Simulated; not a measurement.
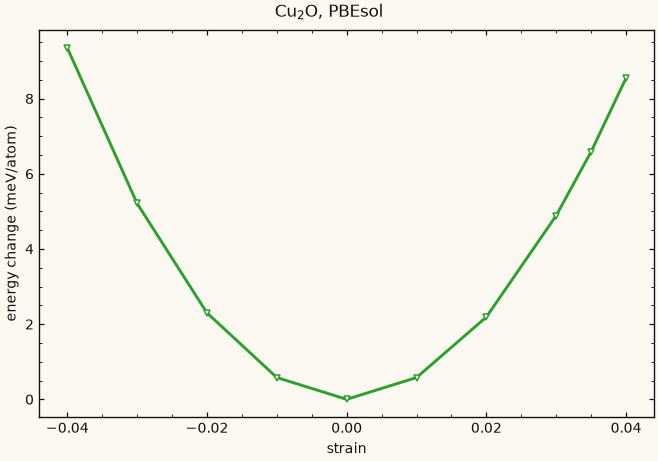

The figure shows the energy change against strain for Cu₂O, space group Pn-3m (No. 224).

Starting cell:
```xyz
6
Lattice="4.2224 0.0000 0.0000 0.0000 4.2224 0.0000 0.0000 0.0000 4.2224" Properties=species:S:1:pos:R:3 pbc="T T T"
Cu    1.0556    1.0556    1.0556
Cu    1.0556    3.1668    3.1668
Cu    3.1668    3.1668    1.0556
Cu    3.1668    1.0556    3.1668
O     0.0000    0.0000    0.0000
O     2.1112    2.1112    2.1112
```

Computed with an electronic-structure code: homogeneous strain of a crystal along one Voigt pattern with engineering shear, fractional coordinates fixed, by plane-wave density functional theory with PAW datasets, free energies less that of the undisturbed cell, pressure positive in compression; scalar-relativistic. Level: PBEsol, no spin polarisation.

wave cutoff 420 eV; k mesh 8×8×8; occupations Gaussian; smearing width 0.05 eV; k shift (0, 0, 0) (mesh steps); start relaxed; strain pattern (0, 1, 0, 0, 0, 0) (xx yy zz yz xz xy with engineering shear).

From this curve and the settings, what does the calculation give for the tensile stress summed over the strain pattern, pressure and gap on the k mesh at the same points?

The tensile stress summed over the strain pattern rises from −6.1 GPa at strain −0.040 to 5.3 GPa at 0.040, and changes sign near 0.000. The pressure falls from 5.8 GPa at strain −0.040 to −4.7 GPa at 0.040, and changes sign near 0.000. The gap on the k mesh stays open and runs from 0.591 eV at strain −0.040 to 0.434 eV at 0.040.

| strain | tensile stress summed over the strain pattern (GPa) | pressure (GPa) | gap on the k mesh (eV) |
| --- | --- | --- | --- |
| −0.040 | −6.1 | 5.8 | 0.591 |
| −0.030 | −4.5 | 4.2 | 0.583 |
| −0.020 | −2.9 | 2.8 | 0.575 |
| −0.010 | −1.4 | 1.3 | 0.568 |
| 0.000 | 0.0 | 0.0 | 0.561 |
| 0.010 | 1.4 | −1.3 | 0.528 |
| 0.020 | 2.8 | −2.5 | 0.496 |
| 0.030 | 4.1 | −3.6 | 0.465 |
| 0.035 | 4.7 | −4.2 | 0.449 |
| 0.040 | 5.3 | −4.7 | 0.434 |

Time and hardware: 10 of the runs behind this (PBEsol single point; inputs of 6 atoms) took 8.2 to 14 s of wall time each (median 9.9 s), on one thread of virtual AMD Turin (Zen 5). Launch command: `dft run input.yaml --threads 1 --pin off --max-ram 2560MiB --backend cpu --events-out ev --progress --plain --runs-dir out`. The hosts were shared, so the times are rough. The program was a development build.
